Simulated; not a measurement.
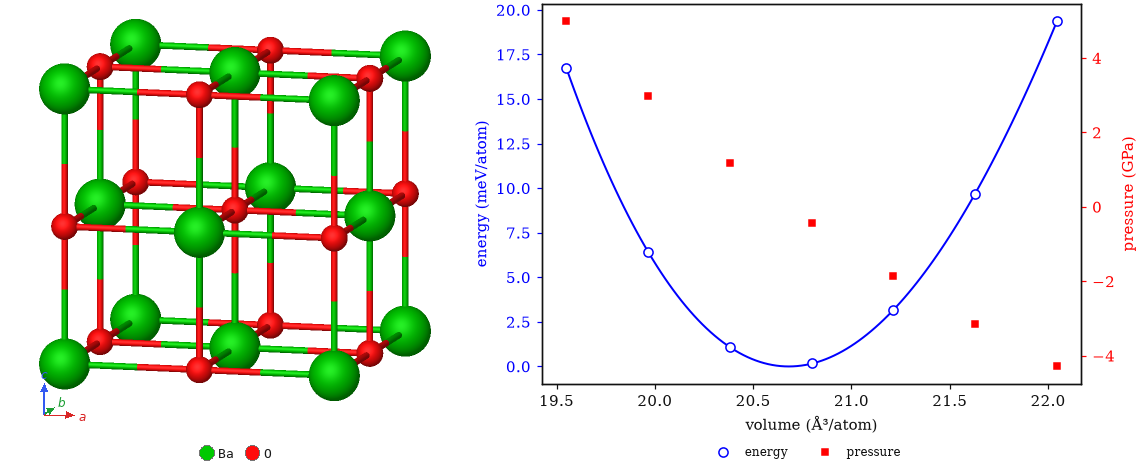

The picture above shows the energy and pressure against volume for BaO, space group Fm-3m (No. 225). The conventional cell is drawn beside the plot.

Cell as given: a = 3.889 Å, b = 3.889 Å, c = 3.889 Å, α = 60.00°, β = 60.00°, γ = 60.00°; 2 atoms.

Method: plane-wave DFT, no spin polarisation; energies at scaled volumes of the given cell, shape and fractions fixed, counted from the fit's minimum, third-order Birch-Murnaghan fit. Level: PBEsol.

```tsv
setting	value
k mesh	8×8×8
occupations	Fermi–Dirac
smearing width	0.05 eV
potentials	built-in PAW
wave cutoff	420 eV
density cutoff	1680 eV
```

Tabulate the plotted points.

| volume (Å³/atom) | energy (meV/atom) | pressure (GPa) |
| --- | --- | --- |
| 19.55 | 16.76 | 4.99 |
| 19.96 | 6.42 | 2.97 |
| 20.38 | 1.08 | 1.18 |
| 20.80 | 0.18 | −0.43 |
| 21.21 | 3.18 | −1.86 |
| 21.63 | 9.67 | −3.14 |
| 22.04 | 19.37 | −4.29 |

Timing: the PBEsol equation of state behind this (2 atoms in its input) needed 6.2 s of wall time on 2 threads of AMD EPYC 7R43 (Zen 3). The host was shared, and the program was a development build.
